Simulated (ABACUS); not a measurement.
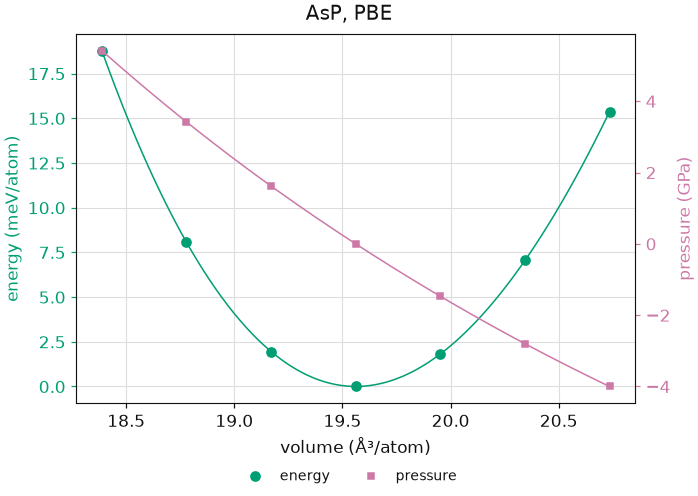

Figure. Energy and pressure against volume for AsP, space group R3m (No. 160).

A third-order Birch–Murnaghan fit gives V0 = 19.56 Å³/atom, B0 = 77.1 GPa and B′ = 4.0. The energy is 18.79 meV/atom at volume 18.39 Å³/atom and 15.37 meV/atom at 20.73 Å³/atom; the lowest computed point is at volume 19.56 Å³/atom (0.00 meV/atom), in a single well. The pressure falls from 5.42 GPa at volume 18.39 Å³/atom to −4.00 GPa at 20.73 Å³/atom, and changes sign near 19.56 Å³/atom.

Method: DFT in plane waves or numerical atomic orbitals with pseudopotentials, no spin polarisation; energies at scaled volumes of the given cell, shape and fractions fixed, counted from the fit's minimum, third-order Birch-Murnaghan fit (ABACUS 3.10.1). Level: PBE.

- k mesh: 9×9×9
- occupations: Fermi–Dirac
- smearing width: 0.05 eV
- potentials: PseudoDojo NC SR 0.4.1 PBE standard
- wave cutoff: 1361 eV
- density cutoff: 5442 eV
- program settings: basis TZDP

Cell as given: a = 3.949 Å, b = 3.949 Å, c = 3.949 Å, α = 55.64°, β = 55.64°, γ = 55.64°; 2 atoms.

Caveats: home made orbitals; the atomic fractions, and in a volume scan the shape, are frozen while scaling, which makes layered, chain and framework solids too stiff.

Input of the run:
```
INPUT_PARAMETERS
suffix              AsP
calculation         scf
basis_type          lcao
pseudo_dir          ./
orbital_dir         ./
symmetry            1
dft_functional      pbe
ecutwfc             100
pseudo_rcut         10
nspin               1
nbands              14
ks_solver           genelpa
smearing_method     fd
smearing_sigma      0.00367493
scf_thr             1e-07
scf_nmax            100
mixing_type         broyden
mixing_beta         0.7
cal_force           1
cal_stress          1
out_mul             1
```

Run as:
```bash
OMP_NUM_THREADS=1 mpirun -np 4 abacus > log
```

Run times: 8 timed runs behind this (PBE equation of state; inputs of 2 atoms) took 5.8 to 45 s of wall time each (median 6.3 s), on 4 MPI ranks of Intel Xeon 6975P-C (Granite Rapids). The hosts were shared with other jobs.
